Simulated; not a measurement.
Run report: ZrO2, field-gradient calculation

ZrO2 (6 atoms in the cell), computed with DFT, PBE, plane-wave PAW, default files, scalar-relativistic, no spin polarisation.

The structure derives from an entry of the Crystallography Open Database. Figures and captions count atoms from 1; the log counts them from 0 in places.

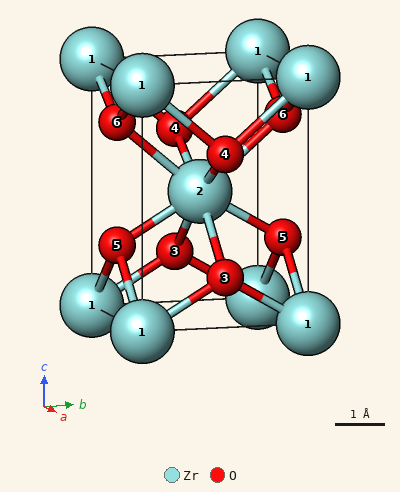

*The structure as given in the input (ball-and-stick view of the cell of the calculation, seen slightly off an axis; atoms are numbered from 1 in the order of the input).*

Near neighbours in the crystal (not all of them lie inside the picture): Zr has 8 O at 2.08 to 2.37 Å; O has 4 Zr at 2.08 to 2.37 Å.

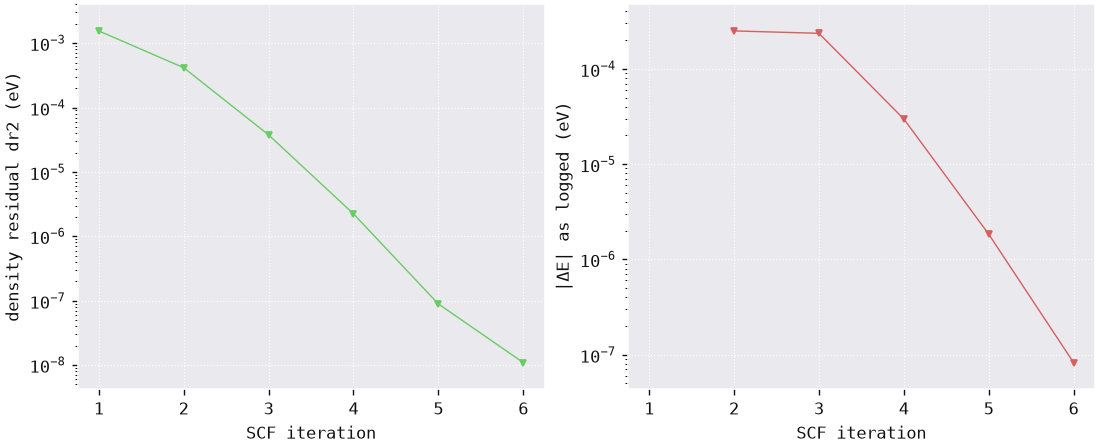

*Convergence of the self-consistent field: density residual dr2 and size of the energy change against the SCF iteration.*

The residual falls at every step.

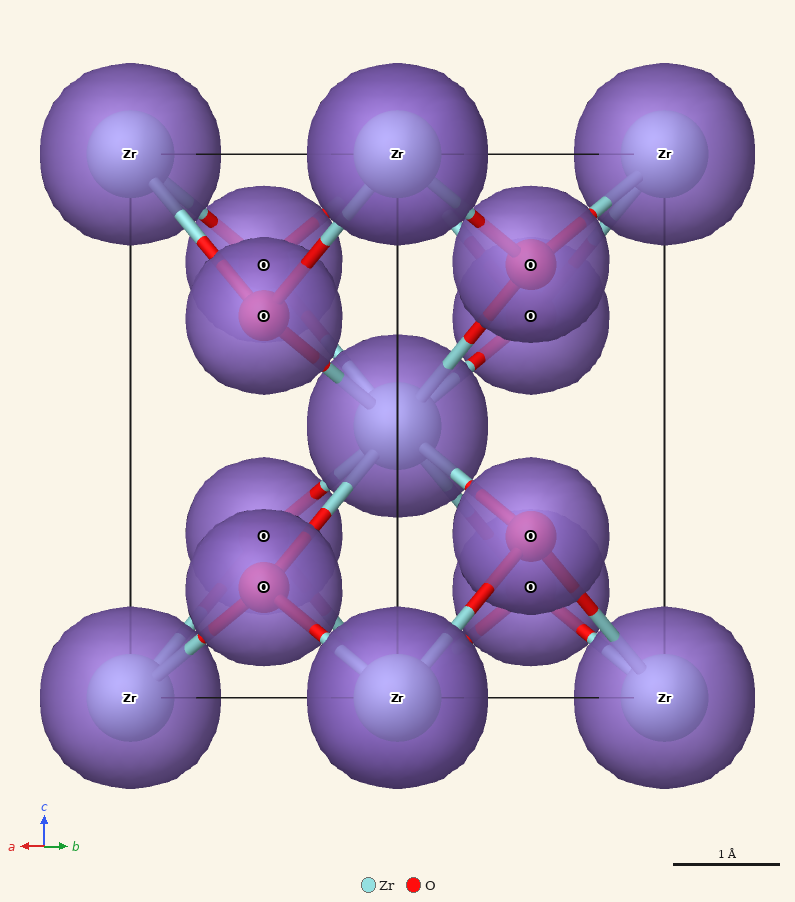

*Isosurface of the valence charge density (pseudo) at 1 e/Å³ (purple), seen along [110]. Sticks mark near contacts. The outline is the cell set on symmetry axes.*

At this value the density breaks into separate islands; it holds about 65 % of the electrons treated as valence (semicore included). It is pinched off along the Zr–O (2.08 Å) and Zr–O (2.37 Å) contacts. On the grid the lowest density along these lines, outside the cores, is 0.7 e/Å³ (Zr–O, 2.08 Å) and 0.34 e/Å³ (Zr–O, 2.37 Å). The fields are those of the smooth PAW valence density.

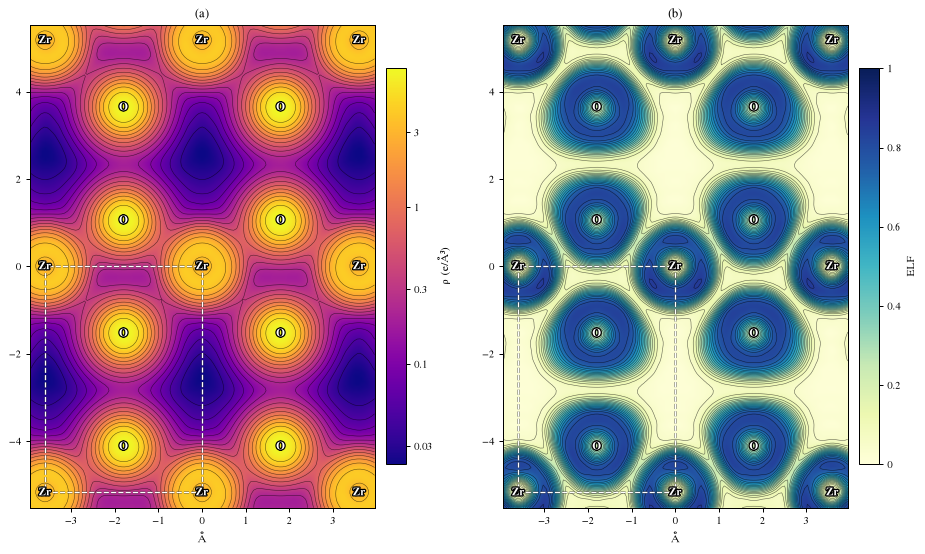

*(a) valence electron density; (b) electron localisation function on the (100) plane of the conventional cell.*

The section cuts through Zr and O sites. Zr–O (2.08 Å): ρ at the midpoint is about 0.71 e/Å³; the ELF peaks at about 0.85 in the valence shell of O, 0.6 Å from its nucleus, and drops to about 0.25 between the two atoms. Zr–O (2.37 Å): ρ at the midpoint is about 0.35 e/Å³; the ELF peaks at about 0.85 in the valence shell of O, 0.6 Å from its nucleus, and drops to about 0.10 between the two atoms (a largely ionic contact). Away from the nuclei the density in this plane falls to 0.02 e/Å³ at its lowest. The strong features right at Zr lie inside the PAW spheres (semicore, d or f shells) and say nothing about bonding.

The input that produced these results follows, with the program's output.

## The input
```yaml
crystal:
  lattice:
    - [3.5961, 0.0, 0.0]
    - [0.0, 3.5961, 0.0]
    - [0.0, 0.0, 5.177]
  atoms:
    - { symbol: Zr, position: [0.0, 0.0, 0.0] }
    - { symbol: Zr, position: [0.5, 0.5, 0.5] }
    - { symbol: O, position: [0.0, 0.5, 0.203] }
    - { symbol: O, position: [0.0, 0.5, 0.703] }
    - { symbol: O, position: [0.5, 0.0, 0.297] }
    - { symbol: O, position: [0.5, 0.0, 0.797] }
kpoints:
  mp_grid: { grid: [9, 9, 7] }
scf:
  occupations: { method: fermi_dirac, width: 0.01 }
hamiltonian:
  xc: pbe
  pseudopotentials: { kind: paw }
output:
  forces: true
  stress: true
  populations: true
  efg:
    quadrupole_moments_barn: { Zr: -0.176, O: -0.02558 }
    contact_densities: true
  write_density: true
  write_potential: true
  elf: true
  volumetric_format: npy
```

Launch command:
```bash
dft run input.yaml --threads 1 --pin off --max-ram 3072MiB --backend cpu --events-out ev --progress --plain --runs-dir out
```

## The program's output
```
Zr: output.efg is read without spin–orbit coupling, which moves field gradients at and beside such atoms by some per cent and up to a factor of two; PAW files take it under magnetization.noncollinear and magnetization.spin_orbit
Engine: dft, aarch64-unknown-linux-gnu
Pseudopotentials: kind: paw
Pseudopotential: Zr, paw, valence charge 12, recommended cutoff 420 eV (normal), Zr.paw
Pseudopotential: O, paw, valence charge 6, recommended cutoff 420 eV (normal), O.paw
Functional definition: PBE
  parameter kappa = 0.804
  parameter beta = 0.06672455060314922
  exchange = pbe_x(kappa = kappa, mu = beta*pi^2/3)
  correlation = pbe_c(beta = beta)
Crystal: 6 atoms, lattice volume = 66.949 Å³
Basis set: ecut = 420 eV, 1297 PW (Γ), exchange–correlation on 50×50×72 points (8 copies of the dense FFT grid, shifted against one another)
Bands: 30, of which v1, the nominal top of the filled ones, is band 24 counted from 1 (23 counted from 0)
Symmetry: 16 space group operations
Space group: P42/nmc (ITA 137), of the structure as read, at distance tolerance 4.1e-5 Å
k-points: 60 of 567
Non-local potential: Zr, projectors of the file, l = 0: 3, l = 1: 2, l = 2: 2, l = 3: 2
Non-local potential: O, projectors of the file, l = 0: 2, l = 1: 2, l = 2: 1
PAW form: soft (Blöchl's): semilocal exchange-correlation on the pseudo side does not see the compensation charge
PAW one-centre angular grid: Zr, 590 points (default); XC on 64 Gauss nodes
PAW one-centre angular grid: O, 110 points (default); XC on 64 Gauss nodes
Initial density: superposition of atomic densities (neutral atoms: chi_scale 0, normalization atom), corrected by the library's trained network
Initial wavefunctions: pseudopotential atomic-orbital guess
Functional: x = pbe(κ = 0.804, μ = 0.2195149727645171), c = pbe(β = 0.06672455060314922)
SCF iter   1: F=—  HF=-10647.804322 eV  |F-HF|=—  |Δ(HF+E_count)|=         —  Δρ=3.24e-3  dr2=1.55e-3  ethr=1.77e-3  ⟨swp⟩=5.8  Hψ=7493  notcnv=0
preconditioner: auto → Resta (q_TF=auto, 2.581 Å⁻¹)  ε∞=4.2  [insulator: Δε(μ)=4.018 eV  Ē_g=16.761 eV  σ=0.010 eV  W_gap=1.00  n_scr=20 (ndim 8)  ℏωp=30.1 eV  f_vac=0.019  D(μ)=0.00/eV (n_scr^D=0)  ε∞_Penn≈4.2]
SCF iter   2: F=—  HF=-10647.804072 eV  |F-HF|=—  |Δ(HF+E_count)|=   2.50e-4  Δρ=1.65e-3  dr2=4.16e-4  ethr=3.22e-6  ⟨swp⟩=2.0  Hψ=3959  notcnv=0  defer=120
SCF iter   3: F=—  HF=-10647.804308 eV  |F-HF|=—  |Δ(HF+E_count)|=   2.36e-4  Δρ=3.02e-4  dr2=3.76e-5  ethr=8.66e-7  ⟨swp⟩=2.0  Hψ=2880  notcnv=0  defer=120
SCF iter   4: F=—  HF=-10647.804338 eV  |F-HF|=—  |Δ(HF+E_count)|=   2.98e-5  Δρ=7.99e-5  dr2=2.23e-6  ethr=7.83e-8  ⟨swp⟩=2.0  Hψ=2640  notcnv=0  defer=120
iter 5 did not close the SCF: its close was put off for the readings that it lacked (scf_convergence_deferred on its scf_iter line)
SCF iter   5: F=-10647.804340 eV  HF=-10647.804340 eV  |F-HF|=7.64e-8  |Δ(HF+E_count)|=   1.84e-6  Δρ=1.71e-5  dr2=8.88e-8  ethr=4.65e-9  ⟨swp⟩=2.5  Hψ=2912  notcnv=0  defer=120
SCF iter   6: F=-10647.804340 eV  HF=-10647.804340 eV  |F-HF|=1.06e-8  |Δ(HF+E_count)|=   8.25e-8  Δρ=5.72e-6  dr2=1.09e-8  ethr=1.85e-10  ⟨swp⟩=8.8  Hψ=11887  notcnv=0
SCF 1 converged in 6 iterations: F = -10647.804340 eV  dr2 = 1.09e-8
  greatest PAW one-centre occupation: 0.995 electrons in one spin orbital (limit 2), on the Zr atom at site 1 (counted from 0), in its partial waves of l = 0
SCF converged after 6 iterations
Free energy (F): -10647.804340 eV
Harris-Foulkes:  -10647.804340 eV  (|F-HF|=1.06e-8)
Internal energy: -10647.804340 eV  (E = F + TS)
E sigma→0 (E₀):  -10647.804340 eV
Fermi energy:    13.337925 eV
--- Per-component energies (eV) ---
  E_band       = -136.133607
  E_kinetic    = 1376.647039
  E_local      = -2327.262327  (includes V_loc(G=0)·N_el)
  E_nonlocal   = 342.949829
  E_hartree    = 768.889890
  E_xc         = -624.169704
  E_vxc        = -765.988701  (∫ρ·V_xc dr)
  E_paw        = -6537.998720  (= ΣΔE_a)
  E_vpaw       = -300.270531  (= ΣTr[D̂ρ^β])
  E_aug_tail   = 0.010059  (compensation charges beyond the density's cutoff)
  E_ewald      = -3646.870405
  E_smearing   = -0.000000  (= −TS)
  E_closure    = 0.000000  (closes the sum)
  Σ components = -10647.804340   (vs F -10647.804340, Δ=0.00e0)
--- Forces (eV/Å), atoms counted from 1 ---
  atom   1  Zr     0.00000000     0.00000000    -0.00000000
  atom   2  Zr     0.00000000     0.00000000     0.00000000
  atom   3  O      0.00000000     0.00000000    -0.04085237
  atom   4  O      0.00000000     0.00000000    -0.04085237
  atom   5  O      0.00000000     0.00000000     0.04085237
  atom   6  O      0.00000000     0.00000000     0.04085237
  max |Σ_I F_I| component: 6.94e-18 eV/Å
--- Stress (GPa, compression-positive) ---
        4.961133       0.000000       0.000000
        0.000000       4.961133       0.000000
        0.000000       0.000000       5.903066
  P = ⅓ Tr σ = 5.2751 GPa (52.751 kbar)
--- PAW observables at the nuclei: V_zz in 10²¹ V/m², potentials from the cell's mean, atoms counted from 1 ---
  atom   1  Zr V_zz =    +4.810751   η = 0.0000   by run symmetry: allowed   C_q = -20.4729 MHz
            electrostatic potential = -5926.340351 V   contact ρ = 490527.816294 e/Å³
  atom   2  Zr V_zz =    +4.810751   η = 0.0000   by run symmetry: allowed   C_q = -20.4729 MHz
            electrostatic potential = -5926.340351 V   contact ρ = 490527.816294 e/Å³
  atom   3  O  V_zz =    +0.887606   η = 0.1266   by run symmetry: allowed   C_q = -0.5490 MHz
            electrostatic potential = -628.743833 V   contact ρ = 2156.759520 e/Å³
  atom   4  O  V_zz =    +0.887606   η = 0.1266   by run symmetry: allowed   C_q = -0.5490 MHz
            electrostatic potential = -628.743833 V   contact ρ = 2156.759520 e/Å³
  atom   5  O  V_zz =    +0.887606   η = 0.1266   by run symmetry: allowed   C_q = -0.5490 MHz
            electrostatic potential = -628.743833 V   contact ρ = 2156.759520 e/Å³
  atom   6  O  V_zz =    +0.887606   η = 0.1266   by run symmetry: allowed   C_q = -0.5490 MHz
            electrostatic potential = -628.743833 V   contact ρ = 2156.759520 e/Å³
--- Band table (eV; the first three rows and the last of 60) ---
  k-point 0: bands = ["-36.1032", "-36.0474", "-14.6747", "-14.1250", "-14.1250", "-13.9998", "-13.9690", "-13.9690", "-6.2794", "-5.0434", "-4.3565", "-4.0507", "6.3127", "6.6427", "6.7844", "6.7844", "8.8564", "8.8564", "10.0443", "10.0443", "10.7765", "11.2026", "11.2026", "11.2038", "15.3341", "15.8583", "16.4435", "16.5867", "17.9360", "18.2803"]
  k-point 1: bands = ["-36.1005", "-36.0502", "-14.6454", "-14.1174", "-14.1174", "-14.0384", "-13.9768", "-13.9768", "-6.1895", "-5.0000", "-4.4653", "-4.1033", "6.4828", "6.8324", "6.8424", "6.8424", "8.6139", "8.6139", "10.2500", "10.2500", "10.4423", "10.8985", "11.2193", "11.2193", "15.3864", "15.9385", "16.4682", "16.5120", "18.2052", "18.5672"]
  k-point 2: bands = ["-36.0927", "-36.0580", "-14.5616", "-14.1430", "-14.0960", "-14.0960", "-13.9986", "-13.9986", "-5.9371", "-4.8751", "-4.7546", "-4.2530", "6.9731", "7.0147", "7.0147", "7.3708", "8.1568", "8.1568", "9.6316", "10.1218", "10.5822", "10.5822", "11.2560", "11.2560", "15.5373", "16.1461", "16.3116", "16.5282", "18.8263", "19.2513"]
  k-point 59: bands = ["-36.0428", "-36.0424", "-14.5333", "-14.5229", "-14.4311", "-14.4141", "-14.1360", "-14.1356", "-4.6015", "-4.5780", "-4.4680", "-4.4361", "6.9373", "6.9765", "7.5746", "7.6264", "9.1025", "9.2527", "9.4652", "9.6732", "10.1295", "10.1576", "11.1879", "11.2163", "16.4536", "16.4631", "16.8024", "16.8110", "17.8400", "17.9511"]
--- Löwdin populations: 6 sites ---
  site symbol       q [e]
     0     Zr     10.5504
     1     Zr     10.5504
     2      O      6.6750
     3      O      6.6750
     4      O      6.6750
     5      O      6.6750
  spilling = 0.004150 (of n_electrons = 48.000000)
```

## File populations.tsv
```
# site	symbol	l	j	q
# orbitals = lowdin
# n_electrons = 48.000000
# spilling = 0.004150
0	Zr	0_4S	-	1.952499
0	Zr	0_5S	-	0.415212
0	Zr	1_4P	-	5.979375
0	Zr	2_4D	-	2.203279
1	Zr	0_4S	-	1.952499
1	Zr	0_5S	-	0.415212
1	Zr	1_4P	-	5.979375
1	Zr	2_4D	-	2.203279
2	O	0_2S	-	1.718152
2	O	1_2P	-	4.956870
3	O	0_2S	-	1.718152
3	O	1_2P	-	4.956870
4	O	0_2S	-	1.718152
4	O	1_2P	-	4.956870
5	O	0_2S	-	1.718152
5	O	1_2P	-	4.956870
```

## File rho_z.tsv
```
# z_ang	rho[e/angstrom^3]
# format = dft-planar-average/11
# lattice	3.596100000	0.000000000	0.000000000
# lattice	0.000000000	3.596100000	0.000000000
# lattice	0.000000000	0.000000000	5.177000000
# sites	6
# site	40	0.000000000	0.000000000	0.000000000
# site	40	1.798050000	1.798050000	2.588500000
# site	8	0.000000000	1.798050000	1.050931000
# site	8	0.000000000	1.798050000	3.639431000
# site	8	1.798050000	0.000000000	1.537569000
# site	8	1.798050000	0.000000000	4.126069000
0.000000	6.745958e-1
0.143806	6.731127e-1
0.287611	6.595000e-1
0.431417	6.291763e-1
0.575222	6.124073e-1
0.719028	6.457172e-1
0.862833	7.237632e-1
1.006639	8.156617e-1
1.150444	8.933859e-1
1.294250	9.253728e-1
1.438056	8.933859e-1
1.581861	8.156617e-1
1.725667	7.237632e-1
1.869472	6.457172e-1
2.013278	6.124073e-1
2.157083	6.291763e-1
2.300889	6.595000e-1
2.444694	6.731127e-1
2.588500	6.745958e-1
2.732306	6.731127e-1
2.876111	6.595000e-1
3.019917	6.291763e-1
3.163722	6.124073e-1
3.307528	6.457172e-1
3.451333	7.237632e-1
3.595139	8.156617e-1
3.738944	8.933859e-1
3.882750	9.253728e-1
4.026556	8.933859e-1
4.170361	8.156617e-1
4.314167	7.237632e-1
4.457972	6.457172e-1
4.601778	6.124073e-1
4.745583	6.291763e-1
4.889389	6.595000e-1
5.033194	6.731127e-1
```

## File v_z.tsv
```
# z_ang	v_es[eV]	v_tot[eV]
# format = dft-planar-average/11
# xc	pbe
# density_cutoff_ev	1680
# datasets	Zr=:simpson_from_first_knot:soft	O=:simpson_from_first_knot:soft
# lattice	3.596100000	0.000000000	0.000000000
# lattice	0.000000000	3.596100000	0.000000000
# lattice	0.000000000	0.000000000	5.177000000
# sites	6
# site	40	0.000000000	0.000000000	0.000000000
# site	40	1.798050000	1.798050000	2.588500000
# site	8	0.000000000	1.798050000	1.050931000
# site	8	0.000000000	1.798050000	3.639431000
# site	8	1.798050000	0.000000000	1.537569000
# site	8	1.798050000	0.000000000	4.126069000
0.000000	1.375882e0	-9.386403e0
0.143806	1.812666e0	-9.066234e0
0.287611	3.073729e0	-7.979027e0
0.431417	4.489630e0	-6.706362e0
0.575222	5.662140e0	-5.778007e0
0.719028	6.771093e0	-4.913304e0
0.862833	7.314173e0	-4.610355e0
1.006639	6.979298e0	-5.232998e0
1.150444	6.545076e0	-5.888821e0
1.294250	6.406998e0	-6.114775e0
1.438056	6.545076e0	-5.888821e0
1.581861	6.979298e0	-5.232998e0
1.725667	7.314173e0	-4.610355e0
1.869472	6.771093e0	-4.913304e0
2.013278	5.662140e0	-5.778007e0
2.157083	4.489630e0	-6.706362e0
2.300889	3.073729e0	-7.979027e0
2.444694	1.812666e0	-9.066234e0
2.588500	1.375882e0	-9.386403e0
2.732306	1.812666e0	-9.066234e0
2.876111	3.073729e0	-7.979027e0
3.019917	4.489630e0	-6.706362e0
3.163722	5.662140e0	-5.778007e0
3.307528	6.771093e0	-4.913304e0
3.451333	7.314173e0	-4.610355e0
3.595139	6.979298e0	-5.232998e0
3.738944	6.545076e0	-5.888821e0
3.882750	6.406998e0	-6.114775e0
4.026556	6.545076e0	-5.888821e0
4.170361	6.979298e0	-5.232998e0
4.314167	7.314173e0	-4.610355e0
4.457972	6.771093e0	-4.913304e0
4.601778	5.662140e0	-5.778007e0
4.745583	4.489630e0	-6.706362e0
4.889389	3.073729e0	-7.979027e0
5.033194	1.812666e0	-9.066234e0
```

## Summary

| quantity | value |
| --- | --- |
| outcome | converged |
| space group (tolerance 0.01 Å) | P4₂/nmc (137) |
| electrons treated | 48 |
| free energy | −10647.8043 eV |
| Fermi energy | 13.338 eV |
| gap on the k-point mesh | 4.01 eV |
| pressure | 5.28 GPa |
| field gradient V_zz (10²¹ V/m²) | Zr 4.81, Zr 4.81, O 0.89, O 0.89, O 0.89, O 0.89 |
| largest force (length of the vector) | 0.041 eV/Å |
| hardware | 1 thread of Arm Neoverse N1, 54 GiB of memory available, shared host |
| wall time | 21 s |
| peak memory | 0.42 GiB |

Warnings of the run: the field gradients leave out spin–orbit coupling. The cell is under a pressure of 5.3 GPa at this level, so it is not at its equilibrium volume.
